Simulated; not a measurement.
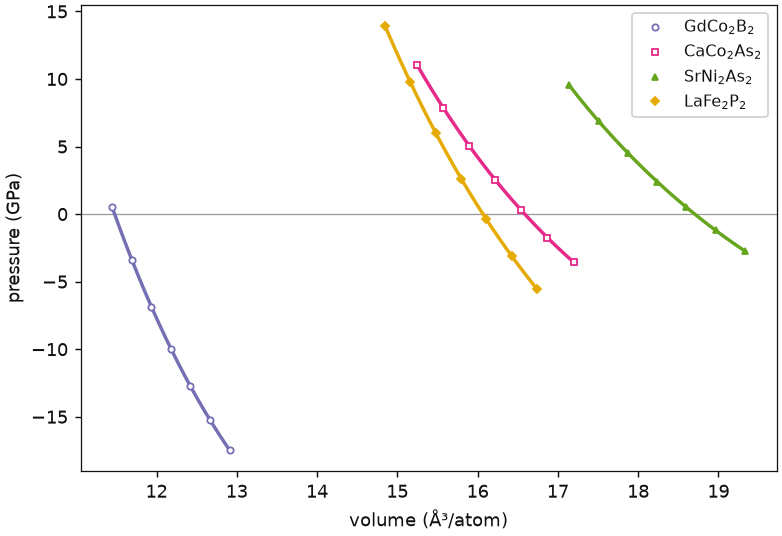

**Figure.** Pressure against volume, with one curve for each compound, for CaCo₂As₂, GdCo₂B₂, LaFe₂P₂ and SrNi₂As₂ (all in space group I4/mmm (No. 139)).

Settings that differ: GdCo2B2: k mesh 10×10×10; CaCo2As2: k mesh 9×9×9; SrNi2As2: k mesh 9×9×9; LaFe2P2: k mesh 10×10×10.

The fitted equilibrium volumes, smallest first, are GdCo₂B₂ 11.478, LaFe₂P₂ 16.066, CaCo₂As₂ 16.586, SrNi₂As₂ 18.703 Å³/atom. The fitted bulk moduli, smallest first, are SrNi₂As₂ 89.5, CaCo₂As₂ 107.5, LaFe₂P₂ 148.1, GdCo₂B₂ 190.3 GPa. For GdCo₂B₂, the pressure falls from 0.49 GPa at volume 11.45 Å³/atom to −17.47 GPa at 12.91 Å³/atom, and changes sign near 11.48 Å³/atom. For CaCo₂As₂, the pressure falls from 11.01 GPa at volume 15.25 Å³/atom to −3.55 GPa at 17.19 Å³/atom, and changes sign near 16.59 Å³/atom. For SrNi₂As₂, the pressure falls from 9.52 GPa at volume 17.14 Å³/atom to −2.74 GPa at 19.33 Å³/atom, and changes sign near 18.71 Å³/atom.

How it was computed, with an electronic-structure code: plane-wave DFT, collinear spins; energies at scaled volumes of the given cell, shape and fractions fixed, counted from the fit's minimum, third-order Birch-Murnaghan fit. Level: PBE, collinear spin.

```
       setting        value
   occupations  Fermi–Dirac
smearing width      0.05 eV
    potentials   built-in PAW
   wave cutoff       420 eV
density cutoff      1680 eV
```

Keep in mind: the fit and the printed pressures may not fully agree, or the minimum may lie near the end of the range (GdCo2B2); the atomic fractions, and in a volume scan the shape, are frozen while scaling, which makes layered, chain and framework solids too stiff.

Timing: 4 timed runs behind this (PBE equation of state; inputs of 5 atoms) took 70 s to 2.9 min of wall time each, on 2 threads of AMD EPYC 7B13 (Zen 3) or AMD EPYC 9B45 (Zen 5). The hosts were shared with other jobs. The program was a development build.
